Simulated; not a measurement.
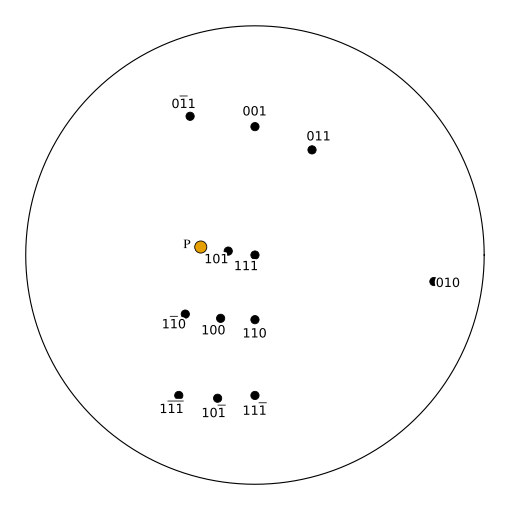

Stereographic projection of plane normals (upper hemisphere) centred on (1 1 1). Crystal: P2W, coordinates from a relaxation with the program, DFT, PBEsol, plane waves, PAW. All values are computed from the atomic coordinates in the standard setting (tolerance 0.002 Å).

a = 3.153 Å, b = 11.127 Å, c = 4.953 Å, α = 90.00°, β = 90.00°, γ = 90.00°.

> Index the pole marked P.

P is (1 −1 1), 26.9° from the centre.

> What is the angle between the normals of (0 1 0) and (0 0 1), and what are their d_hkl = 1/|g|?

90.0°; d = 11.127 Å and 4.953 Å.

Time and hardware: the PBEsol relaxation behind this (6 atoms in its input) took 44 s (wall time) on 2 threads of AMD EPYC 7R13 (Zen 3), with a peak memory of 0.63 GiB. The host was shared, and the program was a development build.
